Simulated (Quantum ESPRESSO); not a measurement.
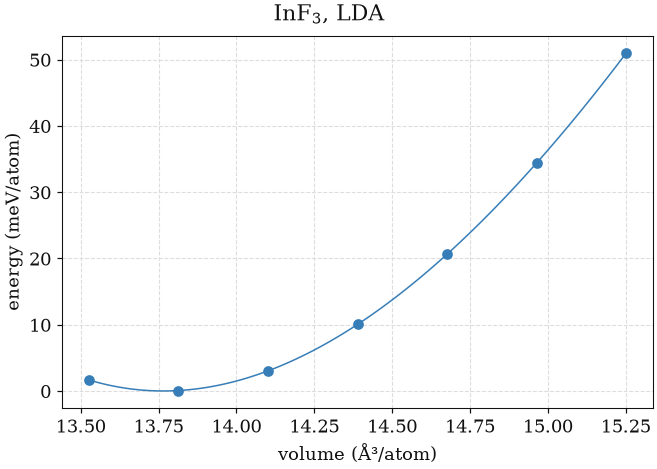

Computed with Quantum ESPRESSO 7.5: plane-wave DFT, no spin polarisation; energies at scaled volumes of the given cell, shape and fractions fixed, counted from the fit's minimum, third-order Birch-Murnaghan fit. Level: LDA.

```
       setting         value
        k mesh         6×6×6
   occupations   Fermi–Dirac
smearing width       0.05 eV
    potentials  GBRV 1.5 LDA
   wave cutoff      761.9 eV
density cutoff       6095 eV
```

Cell as given: a = 5.754 Å, b = 5.754 Å, c = 5.754 Å, α = 53.77°, β = 53.77°, γ = 53.77°; 8 atoms.

**Figure.** Energy against volume for InF₃, space group R-3c (No. 167).

A third-order Birch–Murnaghan fit gives V0 = 13.77 Å³/atom, B0 = 124 GPa and B′ = 4.8. The energy is 1.67 meV/atom at volume 13.53 Å³/atom and 51.06 meV/atom at 15.25 Å³/atom; the lowest computed point is at volume 13.81 Å³/atom (0.06 meV/atom), in a single well.

Limits of the calculation: the atomic fractions, and in a volume scan the shape, are frozen while scaling, which makes layered, chain and framework solids too stiff.

The LDA equation of state behind this (8 atoms in its input) needed 14 min on 2 MPI ranks of Arm Neoverse V1. The command was `OMP_NUM_THREADS=1 mpirun -n 2 pw.x -nk 2 -in pw.in > pw.out`. The host was shared with other jobs, which can slow a run.
